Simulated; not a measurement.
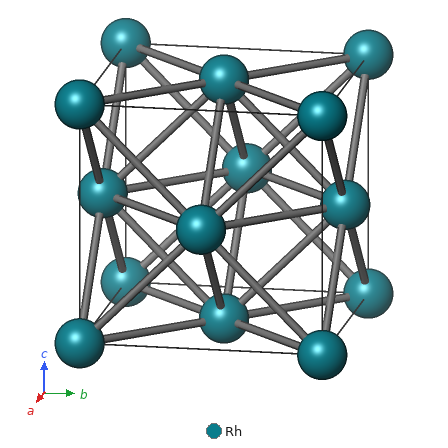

System: Rh, space group Fm-3m (No. 225). The picture shows the conventional cell.

The given structure:
```cif
data_structure
_symmetry_space_group_name_H-M 'P 1'
_symmetry_Int_Tables_number 1
_cell_length_a 2.6892
_cell_length_b 2.6892
_cell_length_c 2.6892
_cell_angle_alpha 60.000
_cell_angle_beta 60.000
_cell_angle_gamma 60.000
_cell_volume 13.75
loop_
_atom_site_label
_atom_site_type_symbol
_atom_site_fract_x
_atom_site_fract_y
_atom_site_fract_z
_atom_site_occupancy
Rh1 Rh 0.00000 0.00000 0.00000 1
```

Input of one of the runs behind the figure:
```
crystal:
  lattice:
    - [0.0, 1.90155, 1.90155]
    - [1.90155, 0.0, 1.90155]
    - [1.90155, 1.90155, 0.0]
  atoms:
    - { symbol: Rh, position: [0.0, 0.0, 0.0] }
kpoints:
  mp_grid: { grid: [16, 16, 16] }
  band_path:
    path:
      - [0.0, 0.0, 0.0]
      - [0.5, 0.0, 0.5]
      - [0.625, 0.25, 0.625]
      - [0.375, 0.375, 0.75]
      - [0.0, 0.0, 0.0]
      - [0.5, 0.5, 0.5]
      - [0.5, 0.25, 0.75]
      - [0.5, 0.0, 0.5]
    npoints: 14
scf:
  occupations: { method: fermi_dirac, width: 0.03 }
hamiltonian:
  xc: lda
  pseudopotentials: { kind: all_electron, lapw: { basis_error: 0.00025 } }
output:
  forces: true
  stress: true
  eigenvalues: true
  populations: true
  dos: { projected: true, de: 0.2, e_range: [-14, 8] }
```

Launched with:
```bash
dft run input.yaml --threads 1 --pin off --max-ram 3072MiB --backend cpu --events-out ev --progress --plain --runs-dir out
```

How it was computed, with an electronic-structure code: periodic Kohn-Sham DFT of a crystal at fixed atoms, scaled to the stated factor times the given cell; pressure positive in compression, energy less spherical unpolarised free atoms. Level: LDA.

```tsv
setting	value
method	all-electron LAPW
relativity	scalar
k mesh	16×16×16
occupations	Fermi–Dirac
smearing width	0.03 eV
basis error target	0.25 (meV/atom)
nucleus	Gaussian
```

V(given) is 13.75 Å³/atom.

Describe the result: the energy less free atoms and pressure against V/V(given). The V/V(given) takes the values 0.94, 0.96, 0.99, 1.00, 1.01, 1.06.

A third-order Birch–Murnaghan fit gives V0 = 13.23 Å³/atom, B0 = 317 GPa and B′ = 5.1. The energy less free atoms is −8.7151 eV/atom at V/V(given) 0.94 and −8.6101 eV/atom at 1.06; the lowest computed point is at V/V(given) 0.96 (−8.7221 eV/atom). The pressure falls from 7.7 GPa at V/V(given) 0.94 to −24.1 GPa at 1.06, and changes sign near 0.96.

```tsv
V/V(given)	energy less free atoms (eV/atom)	pressure (GPa)
0.94	-8.7151	7.7
0.96	-8.7221	0.6
0.99	-8.7116	-8.5
1.00	-8.7031	-11.2
1.01	-8.6924	-13.7
1.06	-8.6101	-24.1
```

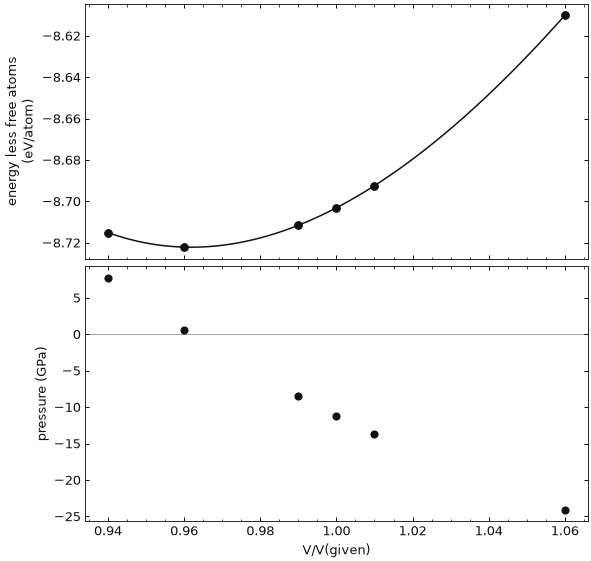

Run times: 6 timed runs behind this took 12 to 14 s of wall time each (median 13 s), on one thread of Intel Xeon Platinum 8488C (Sapphire Rapids). The hosts were shared with other jobs. The program was a development build.
